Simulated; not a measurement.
```
As Hf O
1.0
     4.21728    0.00000    5.19497
    -5.09568    5.17706    0.00192
    -5.09568   -5.17706    0.00192
As Hf O
1 7 16
Direct
  0.67287 0.95273 0.50467
  0.71193 0.44528 0.98793
  0.78796 0.01227 0.06005
  0.80085 0.52440 0.55680
  0.29623 0.55875 0.01559
  0.27780 0.05694 0.51176
  0.20788 0.47865 0.44394
  0.21118 0.98764 0.94047
  0.98467 0.14031 0.39266
  0.98022 0.63569 0.89500
  0.51949 0.60497 0.36519
  0.52636 0.11052 0.86241
  0.02252 0.36213 0.10509
  0.04352 0.85289 0.61443
  0.47645 0.89624 0.12754
  0.48306 0.39196 0.63575
  0.35155 0.80930 0.47217
  0.34759 0.30486 0.97313
  0.15707 0.52329 0.69507
  0.14800 0.02245 0.18980
  0.65556 0.69585 0.02463
  0.65235 0.19089 0.53217
  0.83433 0.96738 0.78801
  0.85058 0.47462 0.30575
```

Spin-polarised.

Method: DFT PBEsol, scalar-relativistic, plane waves, PAW.

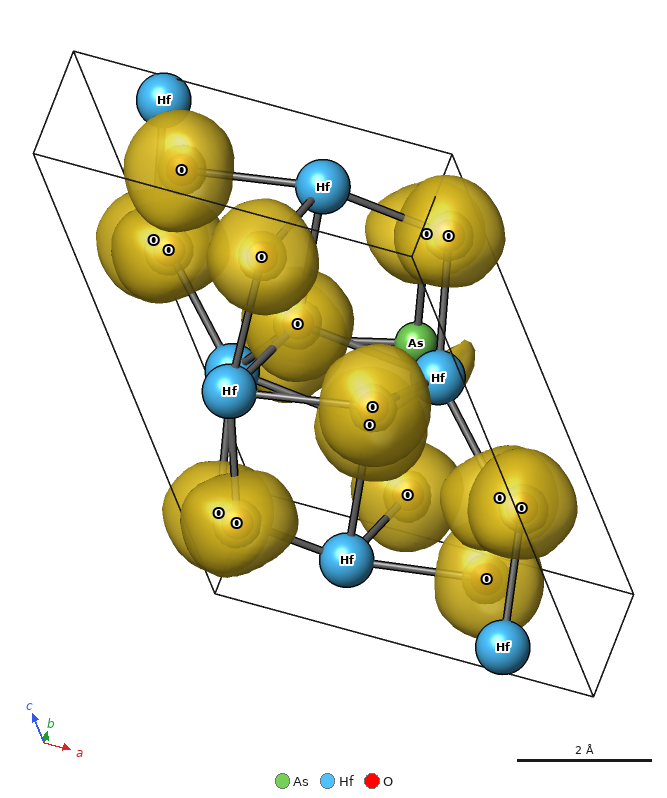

Hf₇AsO₁₆ (cell with a defect). Isosurface of the electron localisation function at 0.7 (yellow), seen at an oblique angle. Core shells and regions of very low density are left out. Sticks mark near contacts.

Question: Where are the electrons localised?

Answer: At this value the surface marks out one region wrapped around As (its valence shell) and 16 regions wrapped around O (the valence shell of each), counted in one cell of 24 atoms. Any copies at cell faces, edges or corners count once. Along the contacts the grid gives the following. As–O (1.81 Å): the ELF peaks at about 0.80 in the valence shell of O, 0.6 Å from its nucleus, and is about 0.60 at the midpoint. Hf–O (2.03 Å): the ELF peaks at about 0.85 in the valence shell of O, 0.6 Å from its nucleus, and drops to about 0.20 between the two atoms (no shared electron pair shows on this line).

The PBEsol relaxation behind this (24 atoms in its input) needed 2.7 min on 8 threads of Arm Neoverse N1, with a peak memory of 2 GiB. Command: `dft run input.yaml --threads 8 --pin off --max-ram 16384MiB --backend cpu --events-out ev --progress --plain --runs-dir out`. The host was shared, and the program was a development build.
